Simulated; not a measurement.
# Geometry relaxation, with input and output: As$_{2}$O$_{3}$ (part 1 of 2)

System: As$_{2}$O$_{3}$ (20 atoms in the cell).
Method: DFT PBE+D3(BJ), scalar-relativistic, plane waves, PAW, no spin polarisation.

The structure derives from an entry of the Crystallography Open Database.

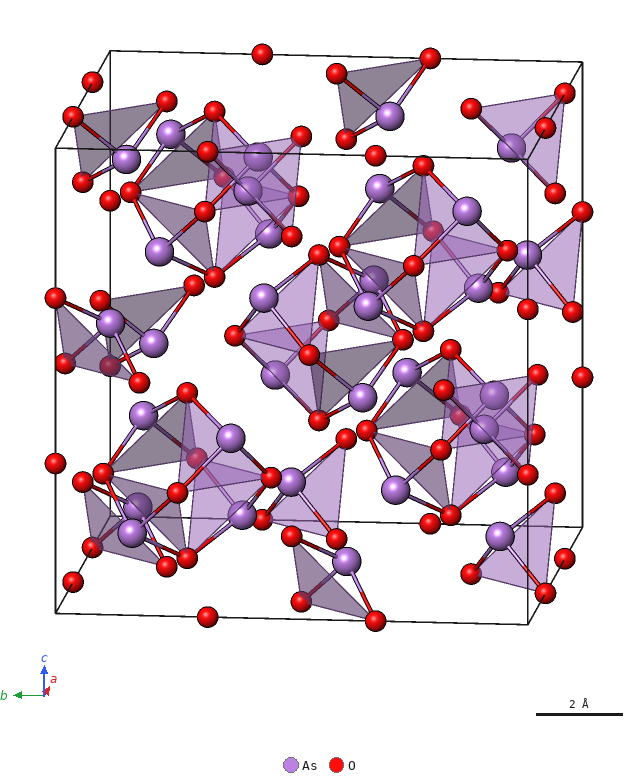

Figure 1. The input geometry (polyhedral view of the cell 4 times as large as that of the calculation, set on its symmetry axes, seen at an oblique angle; polyhedra are completed across the faces of the cell).

## Key numbers

| quantity | value |
| --- | --- |
| outcome | converged |
| space group (tolerance 0.01 Å) | Fd-3m (227) |
| electrons treated | 192 |
| free energy | −45655.6361 eV |
| Fermi energy | 4.045 eV |
| gap on the k-point mesh | 4.12 eV |
| pressure | −0.01 GPa |
| final volume | 338.04 Å³ |
| largest force (length of the vector) at the end | under 0.001 eV/Å |
| final cell | a = 7.819 Å, b = 7.819 Å, c = 7.819 Å, α = 60.00°, β = 60.00°, γ = 60.00° |
| hardware | 8 threads of Arm Neoverse V1, 24 GiB of memory available, shared host |
| wall time | 24 s (CPU time 3 min) |
| peak memory | 1.7 GiB |

## Input
```yaml
crystal:
  lattice:
    - [0.0, 5.5328542146, 5.5328542146]
    - [5.5328542146, 0.0, 5.5328542146]
    - [5.5328542146, 5.5328542146, 0.0]
  atoms:
    - { symbol: As, position: [0.3955125082, 0.3955125082, 0.3955125082] }
    - { symbol: As, position: [0.4365375245, 0.8544874918, 0.8544874918] }
    - { symbol: As, position: [0.3955125082, 0.3955125082, 0.8134624755] }
    - { symbol: As, position: [0.8544874918, 0.4365375245, 0.8544874918] }
    - { symbol: As, position: [0.8134624755, 0.3955125082, 0.3955125082] }
    - { symbol: As, position: [0.8544874918, 0.8544874918, 0.8544874918] }
    - { symbol: As, position: [0.3955125082, 0.8134624755, 0.3955125082] }
    - { symbol: As, position: [0.8544874918, 0.8544874918, 0.4365375245] }
    - { symbol: O, position: [0.9277674974, 0.5722325026, 0.5722325026] }
    - { symbol: O, position: [0.3222325026, 0.6777674974, 0.3222325026] }
    - { symbol: O, position: [0.5722325026, 0.9277674974, 0.9277674974] }
    - { symbol: O, position: [0.6777674974, 0.3222325026, 0.6777674974] }
    - { symbol: O, position: [0.5722325026, 0.9277674974, 0.5722325026] }
    - { symbol: O, position: [0.3222325026, 0.3222325026, 0.6777674974] }
    - { symbol: O, position: [0.9277674974, 0.5722325026, 0.9277674974] }
    - { symbol: O, position: [0.6777674974, 0.6777674974, 0.3222325026] }
    - { symbol: O, position: [0.3222325026, 0.6777674974, 0.6777674974] }
    - { symbol: O, position: [0.5722325026, 0.5722325026, 0.9277674974] }
    - { symbol: O, position: [0.6777674974, 0.3222325026, 0.3222325026] }
    - { symbol: O, position: [0.9277674974, 0.9277674974, 0.5722325026] }
basis:
  ecutwfc: 420
kpoints:
  mp_grid: { grid: [4, 4, 4] }
hamiltonian:
  xc: pbe
  dispersion: d3bj
scf:
  occupations: { method: fixed }
output:
  forces: true
  stress: true
  eigenvalues: true
  write_density: true
  write_potential: true
  elf: true
  volumetric_format: npy
relax:
  adjacent_minimum: "off"
  f_tol: 0.001
  max_steps: 60
  cell: { stress_tol: 0.01 }
```

Run as:
```bash
dft run input.yaml --threads 8 --pin off --max-ram 22528MiB --backend cpu --events-out ev --progress --plain --runs-dir out
```

## What the program printed
```
Engine: dft, aarch64-unknown-linux-gnu
Pseudopotentials: kind: paw
Pseudopotential: As, paw, valence charge 15, recommended cutoff 420 eV (normal), As.paw
Pseudopotential: O, paw, valence charge 6, recommended cutoff 420 eV (normal), O.paw
Functional definition: PBE
  parameter kappa = 0.804
  parameter beta = 0.06672455060314922
  exchange = pbe_x(kappa = kappa, mu = beta*pi^2/3)
  correlation = pbe_c(beta = beta)
Crystal: 20 atoms, lattice volume = 338.749 Å³
Basis set: ecut = 420 eV, 6615 PW (Γ), exchange–correlation on 108×108×108 points (8 copies of the dense FFT grid, shifted against one another)
Bands: 116, of which v1, the nominal top of the filled ones, is band 96 counted from 1 (95 counted from 0)
Symmetry: 48 space group operations
Space group: Fd-3m (ITA 227), of the structure as read, at distance tolerance 7.0e-5 Å
k-points: 8 of 64
Non-local potential: As, projectors of the file, l = 0: 2, l = 1: 2, l = 2: 3, l = 3: 1
Non-local potential: O, projectors of the file, l = 0: 2, l = 1: 2, l = 2: 1
PAW form: soft (Blöchl's): semilocal exchange-correlation on the pseudo side does not see the compensation charge
PAW one-centre angular grid: As, 590 points (default); XC on 64 Gauss nodes
PAW one-centre angular grid: O, 110 points (default); XC on 64 Gauss nodes
Initial density: superposition of atomic densities (neutral atoms: chi_scale 0, normalization atom), corrected by the library's trained network
Initial wavefunctions: pseudopotential atomic-orbital guess
Functional: x = pbe(κ = 0.804, μ = 0.2195149727645171), c = pbe(β = 0.06672455060314922)
SCF iter   1: F=—  HF=-45655.635925 eV  |F-HF|=—  |Δ(HF+E_count)|=         —  Δρ=3.64e-3  dr2=4.05e-2  ethr=1.77e-3  ⟨swp⟩=5.0  Hψ=3040  notcnv=0  defer=144
preconditioner: auto → Resta (q_TF=auto, 2.482 Å⁻¹)  ε∞=3.8  [insulator: Δε(μ)=4.125 eV  Ē_g=12.854 eV  n_scr=88 (ndim 8)  ℏωp=21.4 eV  f_vac=0.219  ε∞_Penn≈3.8]
SCF iter   2: F=—  HF=-45655.630457 eV  |F-HF|=—  |Δ(HF+E_count)|=   5.47e-3  Δρ=1.74e-3  dr2=8.90e-3  ethr=2.11e-5  ⟨swp⟩=2.0  Hψ=1324  notcnv=0  defer=144
SCF iter   3: F=—  HF=-45655.633969 eV  |F-HF|=—  |Δ(HF+E_count)|=   3.51e-3  Δρ=5.49e-4  dr2=1.23e-3  ethr=4.64e-6  ⟨swp⟩=3.0  Hψ=1599  notcnv=0  defer=144
SCF iter   4: F=—  HF=-45655.634615 eV  |F-HF|=—  |Δ(HF+E_count)|=   6.46e-4  Δρ=2.68e-4  dr2=3.26e-4  ethr=6.41e-7  ⟨swp⟩=2.0  Hψ=1277  notcnv=0  defer=138
SCF iter   5: F=—  HF=-45655.635025 eV  |F-HF|=—  |Δ(HF+E_count)|=   4.10e-4  Δρ=7.91e-5  dr2=3.61e-5  ethr=1.70e-7  ⟨swp⟩=2.0  Hψ=1181  notcnv=0  defer=138
SCF iter   6: F=—  HF=-45655.634987 eV  |F-HF|=—  |Δ(HF+E_count)|=   3.78e-5  Δρ=1.07e-5  dr2=8.49e-7  ethr=1.88e-8  ⟨swp⟩=2.0  Hψ=1176  notcnv=0  defer=133
SCF iter   7: F=-45655.634990 eV  HF=-45655.634989 eV  |F-HF|=1.90e-7  |Δ(HF+E_count)|=   2.36e-6  Δρ=3.95e-6  dr2=4.95e-8  ethr=5.21e-11  ⟨swp⟩=14.6  Hψ=8120  notcnv=0
SCF 1 converged in 7 iterations: F = -45655.634990 eV  dr2 = 4.95e-8
  greatest PAW one-centre occupation: 1.000 electrons in one spin orbital (limit 2), on the As atom at site 7 (counted from 0), in its partial waves of l = 2
relax step   1: F+E_penalty+E_count = -45655.63498967 eV  Δ(F+E_penalty+E_count) = +0.000e0 eV  max|allowed force component| = 3.848e-3 eV/Å  Δτ_max = 0.0000 Å  P = -0.021 GPa  Ω = 338.749 Å³  (7 SCF iters, dr2 threshold 1.00e-7 eV, accepted)
Crystal: 20 atoms, lattice volume = 337.864 Å³
Initial density: handed on by an earlier stage of this run
Initial wavefunctions: those handed on with the density
iter 1 solved again at ethr=8.46e-8 eV; its pass at ethr=3.10e-3 eV (dr2=1.62e-4 eV) is discarded
SCF iter   1: F=—  HF=-45655.637512 eV  |F-HF|=—  |Δ(HF+E_count)|=         —  Δρ=2.95e-4  dr2=1.59e-4  ethr=8.46e-8  ⟨swp⟩=2.0  Hψ=3368  notcnv=0  defer=113
preconditioner: auto → Resta (q_TF=auto, 2.483 Å⁻¹)  ε∞=3.8  [insulator: Δε(μ)=4.121 eV  Ē_g=12.863 eV  n_scr=88 (ndim 8)  ℏωp=21.4 eV  f_vac=0.221  ε∞_Penn≈3.8]
SCF iter   2: F=—  HF=-45655.637501 eV  |F-HF|=—  |Δ(HF+E_count)|=   1.03e-5  Δρ=1.47e-4  dr2=3.87e-5  ethr=8.30e-8  ⟨swp⟩=2.0  Hψ=1105  notcnv=0  defer=113
SCF iter   3: F=—  HF=-45655.637490 eV  |F-HF|=—  |Δ(HF+E_count)|=   1.10e-5  Δρ=4.40e-5  dr2=4.60e-6  ethr=2.02e-8  ⟨swp⟩=2.9  Hψ=1677  notcnv=0  defer=113
SCF iter   4: F=—  HF=-45655.637400 eV  |F-HF|=—  |Δ(HF+E_count)|=   9.02e-5  Δρ=1.15e-5  dr2=6.70e-7  ethr=2.39e-9  ⟨swp⟩=2.0  Hψ=1262  notcnv=0  defer=113
SCF iter   5: F=—  HF=-45655.637401 eV  |F-HF|=—  |Δ(HF+E_count)|=   4.71e-7  Δρ=2.98e-6  dr2=6.04e-8  ethr=3.49e-10  ⟨swp⟩=3.0  Hψ=1583  notcnv=0  defer=113
SCF iter   6: F=—  HF=-45655.637401 eV  |F-HF|=—  |Δ(HF+E_count)|=   5.36e-8  Δρ=1.38e-6  dr2=9.98e-9  ethr=3.15e-11  ⟨swp⟩=2.0  Hψ=1583  notcnv=0  defer=113
SCF iter   7: F=-45655.637401 eV  HF=-45655.637401 eV  |F-HF|=2.63e-9  |Δ(HF+E_count)|=   2.39e-8  Δρ=3.82e-7  dr2=7.86e-10  ethr=1.00e-12  ⟨swp⟩=9.6  Hψ=6212  notcnv=0
SCF 2 converged in 7 iterations: F = -45655.637401 eV  dr2 = 7.86e-10
relax step   2: F+E_penalty+E_count = -45655.63740072 eV  Δ(F+E_penalty+E_count) = -2.411e-3 eV  max|allowed force component| = 6.098e-3 eV/Å  Δτ_max = 0.0019 Å  P = +0.032 GPa  Ω = 337.864 Å³  energy of the carried Pulay correction = +2.352e-3 eV  (7 SCF iters, dr2 threshold 1.10e-9 eV, accepted)
Crystal: 20 atoms, lattice volume = 338.039 Å³
iter 1 solved again at ethr=5.29e-9 eV; its pass at ethr=3.10e-3 eV (dr2=1.02e-5 eV) is discarded
SCF iter   1: F=—  HF=-45655.636953 eV  |F-HF|=—  |Δ(HF+E_count)|=         —  Δρ=6.71e-5  dr2=9.82e-6  ethr=5.29e-9  ⟨swp⟩=2.1  Hψ=3322  notcnv=0  defer=113
preconditioner: auto → Resta (q_TF=auto, 2.483 Å⁻¹)  ε∞=3.8  [insulator: Δε(μ)=4.121 eV  Ē_g=12.862 eV  n_scr=88 (ndim 8)  ℏωp=21.4 eV  f_vac=0.221  ε∞_Penn≈3.8]
SCF iter   2: F=—  HF=-45655.636953 eV  |F-HF|=—  |Δ(HF+E_count)|=   2.36e-7  Δρ=3.17e-5  dr2=2.21e-6  ethr=5.12e-9  ⟨swp⟩=2.0  Hψ=1143  notcnv=0  defer=113
SCF iter   3: F=—  HF=-45655.636952 eV  |F-HF|=—  |Δ(HF+E_count)|=   2.23e-7  Δρ=1.31e-5  dr2=4.19e-7  ethr=1.15e-9  ⟨swp⟩=2.0  Hψ=1194  notcnv=0  defer=113
SCF iter   4: F=—  HF=-45655.636952 eV  |F-HF|=—  |Δ(HF+E_count)|=   4.48e-8  Δρ=2.46e-6  dr2=2.89e-8  ethr=2.18e-10  ⟨swp⟩=2.0  Hψ=1167  notcnv=0  defer=113
SCF iter   5: F=-45655.636952 eV  HF=-45655.636952 eV  |F-HF|=1.64e-9  |Δ(HF+E_count)|=   1.48e-8  Δρ=5.51e-7  dr2=1.54e-9  ethr=1.31e-12  ⟨swp⟩=8.4  Hψ=5960  notcnv=0
SCF 3 converged in 5 iterations: F = -45655.636952 eV  dr2 = 1.54e-9
relax step   3: F+E_penalty+E_count = -45655.63695233 eV  Δ(F+E_penalty+E_count) = +4.484e-4 eV  max|allowed force component| = 1.499e-3 eV/Å  Δτ_max = 0.0005 Å  P = +0.011 GPa  Ω = 338.039 Å³  energy of the carried Pulay correction = +1.887e-3 eV  (5 SCF iters, dr2 threshold 2.52e-9 eV, accepted)
Crystal: 20 atoms, lattice volume = 338.042 Å³
iter 1 solved again at ethr=2.27e-11 eV; its pass at ethr=3.10e-3 eV (dr2=4.36e-8 eV) is discarded
SCF iter   1: F=—  HF=-45655.636942 eV  |F-HF|=—  |Δ(HF+E_count)|=         —  Δρ=4.13e-6  dr2=3.80e-8  ethr=2.27e-11  ⟨swp⟩=2.0  Hψ=3368  notcnv=0
preconditioner: auto → Resta (q_TF=auto, 2.483 Å⁻¹)  ε∞=3.8  [insulator: Δε(μ)=4.120 eV  Ē_g=12.862 eV  n_scr=88 (ndim 8)  ℏωp=21.4 eV  f_vac=0.221  ε∞_Penn≈3.8]
SCF iter   2: F=—  HF=-45655.636944 eV  |F-HF|=—  |Δ(HF+E_count)|=   1.33e-6  Δρ=1.43e-6  dr2=8.56e-9  ethr=1.98e-11  ⟨swp⟩=2.0  Hψ=1263  notcnv=0
SCF iter   3: F=—  HF=-45655.636944 eV  |F-HF|=—  |Δ(HF+E_count)|=  1.31e-10  Δρ=7.83e-7  dr2=2.90e-9  ethr=4.46e-12  ⟨swp⟩=2.0  Hψ=1097  notcnv=0
SCF iter   4: F=-45655.636944 eV  HF=-45655.636944 eV  |F-HF|=7.28e-11  |Δ(HF+E_count)|=  4.51e-10  Δρ=2.07e-7  dr2=1.68e-10  ethr=1.00e-12  ⟨swp⟩=5.0  Hψ=5035  notcnv=0
SCF 4 converged in 4 iterations: F = -45655.636944 eV  dr2 = 1.68e-10
relax step   4: F+E_penalty+E_count = -45655.63694365 eV  Δ(F+E_penalty+E_count) = +8.681e-6 eV  max|allowed force component| = 1.227e-3 eV/Å  Δτ_max = 0.0000 Å  P = +0.008 GPa  Ω = 338.042 Å³  energy of the carried Pulay correction = +1.878e-3 eV  (4 SCF iters, dr2 threshold 3.03e-10 eV, accepted)
iter 1 solved again at ethr=2.43e-10 eV; its pass at ethr=3.10e-3 eV (dr2=4.67e-7 eV) is discarded
SCF iter   1: F=—  HF=-45655.636945 eV  |F-HF|=—  |Δ(HF+E_count)|=         —  Δρ=1.70e-5  dr2=4.73e-7  ethr=2.43e-10  ⟨swp⟩=3.0  Hψ=3384  notcnv=0
preconditioner: auto → Resta (q_TF=auto, 2.483 Å⁻¹)  ε∞=3.8  [insulator: Δε(μ)=4.120 eV  Ē_g=12.861 eV  n_scr=88 (ndim 8)  ℏωp=21.4 eV  f_vac=0.221  ε∞_Penn≈3.8]
SCF iter   2: F=—  HF=-45655.636946 eV  |F-HF|=—  |Δ(HF+E_count)|=   1.23e-6  Δρ=5.53e-6  dr2=5.95e-8  ethr=2.43e-10  ⟨swp⟩=2.0  Hψ=1263  notcnv=0
SCF iter   3: F=—  HF=-45655.636946 eV  |F-HF|=—  |Δ(HF+E_count)|=   2.96e-9  Δρ=2.99e-6  dr2=1.77e-8  ethr=3.10e-11  ⟨swp⟩=2.0  Hψ=1151  notcnv=0
SCF iter   4: F=—  HF=-45655.636946 eV  |F-HF|=—  |Δ(HF+E_count)|=  8.73e-10  Δρ=3.80e-7  dr2=8.67e-10  ethr=9.22e-12  ⟨swp⟩=2.0  Hψ=1167  notcnv=0
SCF iter   5: F=—  HF=-45655.636946 eV  |F-HF|=—  |Δ(HF+E_count)|=  1.09e-10  Δρ=2.32e-7  dr2=2.76e-10  ethr=1.00e-12  ⟨swp⟩=2.0  Hψ=1543  notcnv=0
SCF iter   6: F=-45655.636946 eV  HF=-45655.636946 eV  |F-HF|=2.91e-11  |Δ(HF+E_count)|=  7.28e-11  Δρ=4.70e-8  dr2=2.02e-11  ethr=1.00e-12  ⟨swp⟩=8.2  Hψ=4564  notcnv=0
SCF 5 converged in 6 iterations: F = -45655.636946 eV  dr2 = 2.02e-11
  greatest PAW one-centre occupation: 1.000 electrons in one spin orbital (limit 2), on the As atom at site 4 (counted from 0), in its partial waves of l = 2
relax step   5: F+E_penalty+E_count = -45655.63694646 eV  Δ(F+E_penalty+E_count) = -2.805e-6 eV  max|allowed force component| = 3.865e-5 eV/Å  Δτ_max = 0.0001 Å  P = +0.000 GPa  Ω = 338.042 Å³  energy of the carried Pulay correction = +1.880e-3 eV  (6 SCF iters, dr2 threshold 9.42e-11 eV, accepted)
Initial wavefunctions: pseudopotential atomic-orbital guess (no wavefunctions were taken with the density)
iter 1 solved again at ethr=8.59e-9 eV; its pass at ethr=3.10e-3 eV (dr2=1.65e-5 eV) is discarded
SCF iter   1: F=—  HF=-45655.636106 eV  |F-HF|=—  |Δ(HF+E_count)|=         —  Δρ=6.53e-6  dr2=2.12e-8  ethr=8.59e-9  ⟨swp⟩=4.1  Hψ=5997  notcnv=0  defer=144
preconditioner: auto → Resta (q_TF=auto, 2.483 Å⁻¹)  ε∞=3.8  [insulator: Δε(μ)=4.120 eV  Ē_g=12.866 eV  n_scr=88 (ndim 8)  ℏωp=21.4 eV  f_vac=0.221  ε∞_Penn≈3.8]
SCF iter   2: F=—  HF=-45655.636108 eV  |F-HF|=—  |Δ(HF+E_count)|=   1.36e-6  Δρ=3.14e-6  dr2=6.42e-9  ethr=1.10e-11  ⟨swp⟩=2.0  Hψ=1263  notcnv=0  defer=144
SCF iter   3: F=—  HF=-45655.636108 eV  |F-HF|=—  |Δ(HF+E_count)|=   1.05e-8  Δρ=1.30e-6  dr2=7.11e-10  ethr=3.35e-12  ⟨swp⟩=2.0  Hψ=1161  notcnv=0  defer=144
SCF iter   4: F=-45655.636108 eV  HF=-45655.636108 eV  |F-HF|=2.91e-11  |Δ(HF+E_count)|=   2.18e-9  Δρ=6.13e-8  dr2=5.64e-12  ethr=1.00e-12  ⟨swp⟩=10.2  Hψ=5558  notcnv=0
SCF 6 converged in 4 iterations: F = -45655.636108 eV  dr2 = 5.64e-12
  greatest PAW one-centre occupation: 1.000 electrons in one spin orbital (limit 2), on the As atom at site 5 (counted from 0), in its partial waves of l = 2
relax step   6: F+E_penalty+E_count = -45655.63610760 eV  Δ(F+E_penalty+E_count) = +8.389e-4 eV  max|allowed force component| = 7.049e-5 eV/Å  Δτ_max = 0.0000 Å  P = -0.009 GPa  Ω = 338.042 Å³  stress off target by 9.14e-3 GPa  SCF on the basis re-selected at this cell (its energy is not comparable with the rows above)  (4 SCF iters)
```

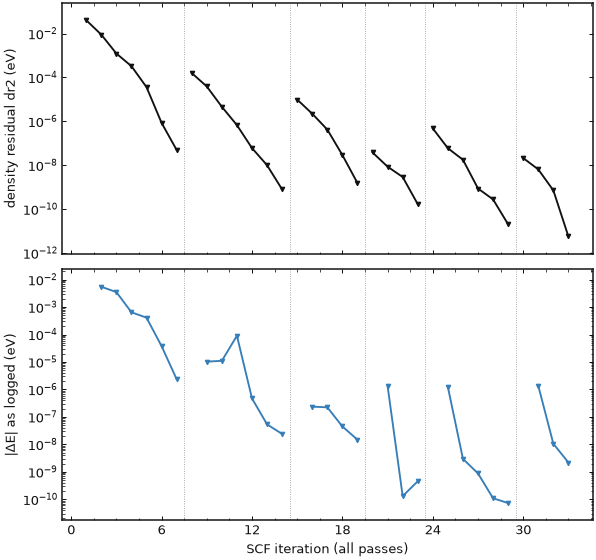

Figure 2. Convergence of the self-consistent field: density residual dr2 and size of the energy change against the SCF iteration. The dotted lines part the SCF passes of the relaxation: geometry steps, rejected trials and re-solves on a re-selected basis. The 6 passes take 4 to 7 iterations each, 33 in all.

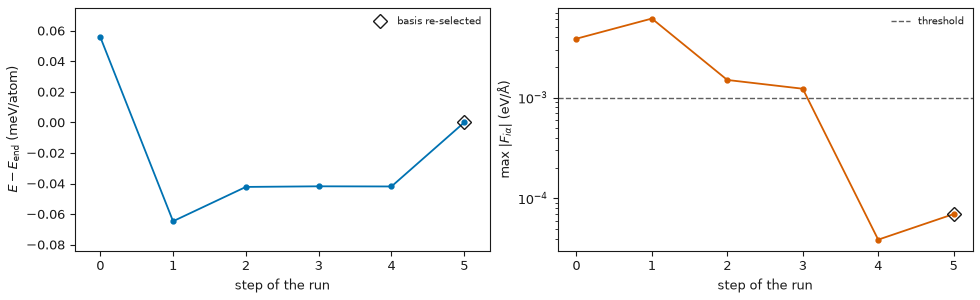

Figure 3. Progress of the relaxation, step by step (the first geometry is step 0 here and step 1 in the log). The energy falls by 0.1 meV per atom in 4 geometry steps. The largest force component goes from 0.0038 to under 0.0001 eV/Å. The pressure goes from −0.02 to −0.01 GPa. No atom moves by more than 0.005 Å relative to the cell. A last SCF at the same geometry on a re-selected plane-wave basis shifts the energy by +0.0 meV per atom.

```
basis re-selected at this cell: Δ(F+E_penalty+E_count) = +8.389e-4 eV, ΔP = -0.009 GPa vs the last step (what re-selecting the basis moved, of the pressure what is left beyond the Pulay correction that the steps carried, after the strain that the cell walked since its last selection, with what the two solves' SCF thresholds leave and, on support functions, any second-order correction that the steps lacked; it is no measure of the basis error at this ecutwfc). This SCF's stress stands 9.14e-3 GPa from its target on what of the cell is left free (relax.cell.stress_tol is 1.00e-2 GPa) and its largest allowed force component is 7.05e-5 eV/Å (relax.f_tol is 1.00e-3 eV/Å): within both
SCF converged after 4 iterations
Free energy (F): -45655.636108 eV
Harris-Foulkes:  -45655.636108 eV  (|F-HF|=2.91e-11)
Internal energy: -45655.636108 eV  (E = F + TS)
E sigma→0 (E₀):  -45655.636108 eV
Fermi energy:    4.045023 eV
--- Per-component energies (eV) ---
  E_band       = -2729.717334
  E_kinetic    = 2913.781578
  E_local      = -25926.231490  (includes V_loc(G=0)·N_el)
  E_nonlocal   = -4770.614334
  E_hartree    = 12695.827191
  E_xc         = -1510.370572
  E_vxc        = -1751.588418  (∫ρ·V_xc dr)
  E_paw        = -16587.249549  (= ΣΔE_a)
  E_vpaw       = 1413.251808  (= ΣTr[D̂ρ^β])
  E_aug_tail   = 0.029330  (compensation charges beyond the density's cutoff)
  E_ewald      = -12467.425349
  E_disp       = -3.382914  (pairwise vdW)
  E_smearing   = -0.000000  (= −TS)
  E_closure    = -0.000000  (closes the sum)
  Σ components = -45655.636108   (vs F -45655.636108, Δ=0.00e0)
--- Forces (eV/Å), atoms counted from 1 ---
  atom   1  As     0.00002339     0.00002339     0.00002339
  atom   2  As    -0.00002339     0.00002339     0.00002339
  atom   3  As    -0.00002339    -0.00002339     0.00002339
  atom   4  As     0.00002339    -0.00002339     0.00002339
  atom   5  As     0.00002339    -0.00002339    -0.00002339
  atom   6  As    -0.00002339    -0.00002339    -0.00002339
  atom   7  As    -0.00002339     0.00002339    -0.00002339
  atom   8  As     0.00002339     0.00002339    -0.00002339
  atom   9  O     -0.00007049    -0.00000000    -0.00000000
  atom  10  O      0.00000000    -0.00007049     0.00000000
  atom  11  O      0.00007049    -0.00000000     0.00000000
  atom  12  O      0.00000000     0.00007049     0.00000000
  atom  13  O     -0.00000000    -0.00007049    -0.00000000
  atom  14  O      0.00000000    -0.00000000    -0.00007049
  atom  15  O     -0.00000000     0.00007049    -0.00000000
  atom  16  O      0.00000000    -0.00000000     0.00007049
  atom  17  O      0.00007049     0.00000000     0.00000000
  atom  18  O     -0.00000000    -0.00000000    -0.00007049
  atom  19  O     -0.00007049     0.00000000    -0.00000000
  atom  20  O     -0.00000000    -0.00000000     0.00007049
  max |Σ_I F_I| component: 7.96e-18 eV/Å
--- Stress (GPa, compression-positive) ---
       -0.009143      -0.000000      -0.000000
       -0.000000      -0.009143       0.000000
       -0.000000       0.000000      -0.009143
  P = ⅓ Tr σ = -0.0091 GPa (-0.091 kbar)
--- Band table (eV; the first three rows and the last of 8) ---
```
